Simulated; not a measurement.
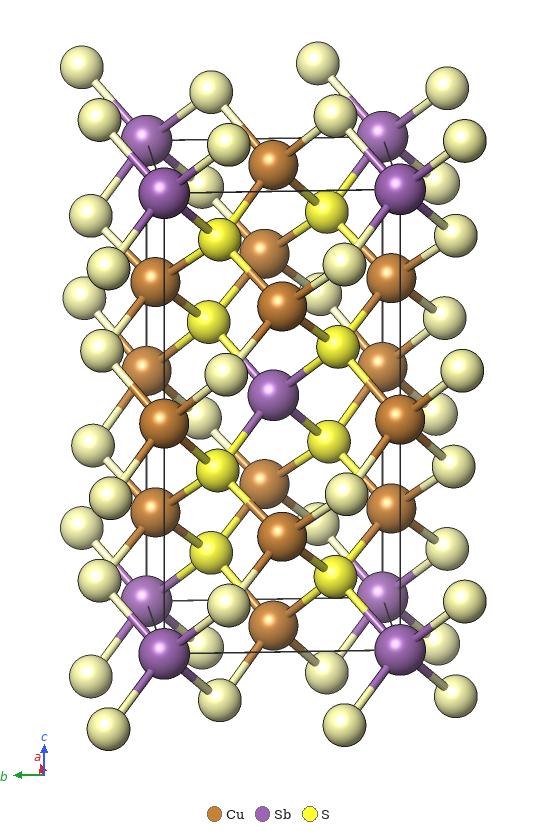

An orthographic ball-and-stick view of the structure, from a general direction. The conventional unit cell is drawn as a box. Bonded atoms from the next cells complete the picture, in fainter colours.

Cell parameters: a = 5.33 Å, b = 5.33 Å, c = 10.65 Å, α = 90.00°, β = 90.00°, γ = 90.00°.

The composition is Cu₃SbS₄.

Q: State the lattice type.

A: Body-centred tetragonal.

Q: Which atoms are bonded to Cu?

A: Four S in a tetrahedral arrangement at about 2.3 Å.

Q: What is S bonded to?

A: Each S has three Cu and one Sb in a tetrahedral arrangement (about 2.3 Å to Cu, 2.4 Å to Sb).

The model is a structure as deposited in the Crystallography Open Database, scaled to 97.2 % of the listed volume; its atoms and cell weren't optimised. It went into a calculation with the program.

Run time: the run behind this (8 atoms in its input) took 4 min of wall time on one thread of Intel Xeon Platinum 8375C (Ice Lake). The host was shared with other jobs. The program was a development build.
